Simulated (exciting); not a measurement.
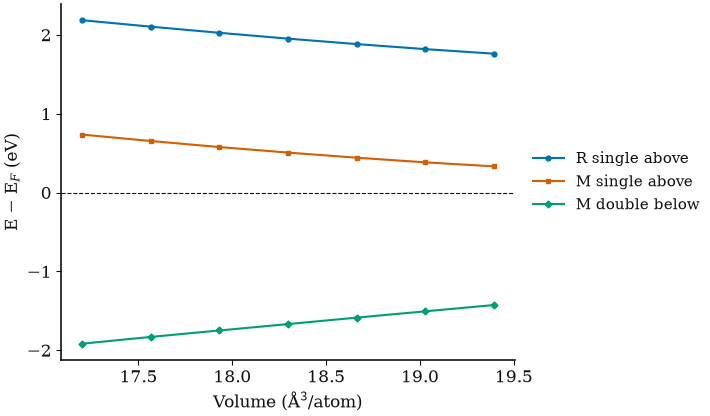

Levels at named k points against volume, from the Fermi level of each run. Each is named by its point, its degeneracy (spin aside) and its side of the Fermi level at the middle volume, where it is the nearest level on that side.

System: CsCl-type AuCd, space group Pm-3m, 2 atoms in the cell. The cell is scaled at fixed shape and fractional positions; at the middle volume, cubic a = 3.320 Å. Level of theory: PBEsol, all-electron LAPW+lo, shipped species files, valence relativity iora*, no spin polarisation, no spin-orbit coupling, 8×8×8 k mesh, Fermi-Dirac smearing of 0.05 eV; code exciting.

**How does each level move against the Fermi level from 17.20 Å³/atom to 19.40 Å³/atom?**

R single above goes from +2.19 to +1.76 eV, M single above goes from +0.73 to +0.33 eV and M double below goes from −1.92 to −1.43 eV.

**Does any of these levels cross the Fermi level?**

No: each stays on its side over the whole range; the nearest approach is 0.33 eV.

| volume | R single above (eV) | M single above (eV) | M double below (eV) |
| --- | --- | --- | --- |
| 17.20 Å³/atom | 2.19 | 0.73 | −1.92 |
| 17.57 Å³/atom | 2.10 | 0.65 | −1.83 |
| 17.93 Å³/atom | 2.03 | 0.58 | −1.75 |
| 18.30 Å³/atom | 1.95 | 0.51 | −1.67 |
| 18.66 Å³/atom | 1.88 | 0.44 | −1.59 |
| 19.03 Å³/atom | 1.82 | 0.38 | −1.51 |
| 19.40 Å³/atom | 1.76 | 0.33 | −1.43 |

Spin-orbit coupling is left out, which matters for Au. The k mesh is thin for a metal, so its Fermi level is uncertain. The Fermi level is that of this mesh and smearing.

Wall time of the runs with 2 atoms in the input: PBEsol single point, 2 min; PBEsol equation of state (6 runs), 96 s to 2.6 min each. They ran on one thread of Arm Neoverse V1. Launch command: `OMP_NUM_THREADS=1 exciting_smp`. The times give a sense of scale, and aren't a controlled comparison. The hosts were shared with other jobs.
